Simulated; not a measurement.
System: BiTe, space group Fm-3m (No. 225).

Structure:
```xyz
2
Lattice="0.0000 3.2350 3.2350 3.2350 0.0000 3.2350 3.2350 3.2350 0.0000" Properties=species:S:1:pos:R:3 pbc="T T T"
Bi    0.0000    0.0000    0.0000
Te    3.2350    3.2350    3.2350
```

Computed with an electronic-structure code: plane-wave DFT, no spin polarisation; energies at scaled volumes of the given cell, shape and fractions fixed, counted from the fit's minimum, third-order Birch-Murnaghan fit. Level: r2SCAN.

```json
{"setting": "k mesh", "value": "7×7×7"}
{"setting": "occupations", "value": "Fermi–Dirac"}
{"setting": "smearing width", "value": "0.05 eV"}
{"setting": "potentials", "value": "built-in PAW"}
{"setting": "wave cutoff", "value": "500 eV"}
{"setting": "density cutoff", "value": "2000 eV"}
```

What does the calculation give for the energy and pressure against volume? The volume takes the values 31.82, 32.50, 33.18, 33.85, 34.53, 35.21, 35.89 Å³/atom.

A third-order Birch–Murnaghan fit gives V0 = 33.93 Å³/atom, B0 = 50.6 GPa and B′ = 4.6. The energy is 23.21 meV/atom at volume 31.82 Å³/atom and 16.06 meV/atom at 35.89 Å³/atom; the lowest computed point is at volume 33.85 Å³/atom (0.03 meV/atom), in a single well. The pressure falls from 3.75 GPa at volume 31.82 Å³/atom to −2.50 GPa at 35.89 Å³/atom, and changes sign near 33.93 Å³/atom.

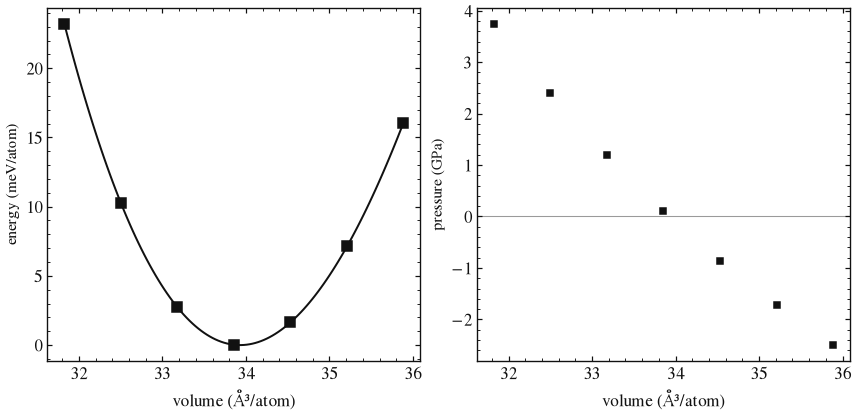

Limits of the calculation: spin-orbit coupling left out, heavy elements.

Time and hardware: the r2SCAN equation of state behind this (2 atoms in its input) needed 10 s of wall time on 2 threads of Intel Xeon 6975P-C (Granite Rapids). The host was shared, and the program was a development build.
